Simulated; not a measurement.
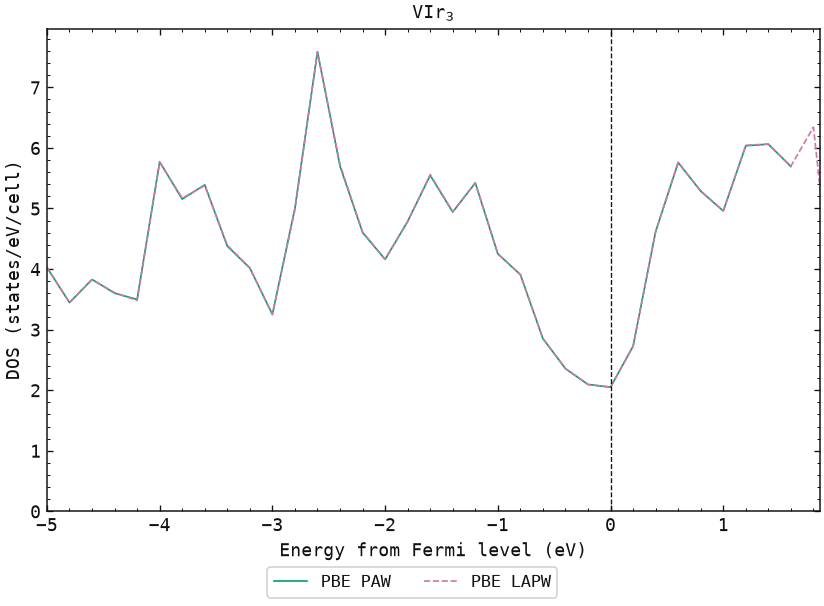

Total densities of states of VIr3, space group Pm-3m (No. 221), 4 atoms in the cell, by two methods on the same cell. Each is counted from its own Fermi level.

**What changes from one method to the other?**

PBE PAW gives a metal with about 2.3 states per eV and cell at the Fermi level and PBE LAPW gives a metal with about 2.3 states per eV and cell at the Fermi level.

Settings. PBE PAW: DFT, PBE, PAW with the program's default frozen-core files, scalar-relativistic, spin-polarised, 11×11×11 k mesh, 420 eV cutoff, Fermi-Dirac smearing of 0.05 eV. PBE LAPW: DFT, PBE, all-electron LAPW, scalar-relativistic, spin-polarised, 11×11×11 k mesh, Fermi-Dirac smearing of 0.05 eV.

Some starting moments didn't survive the run. Spin-orbit coupling is left out, which matters for Ir.

Of two timed runs behind this (inputs of 4 atoms), the shorter took 2.8 min of wall time and the longer 2.9 min, on one thread (processor not recorded). The program was a development build.
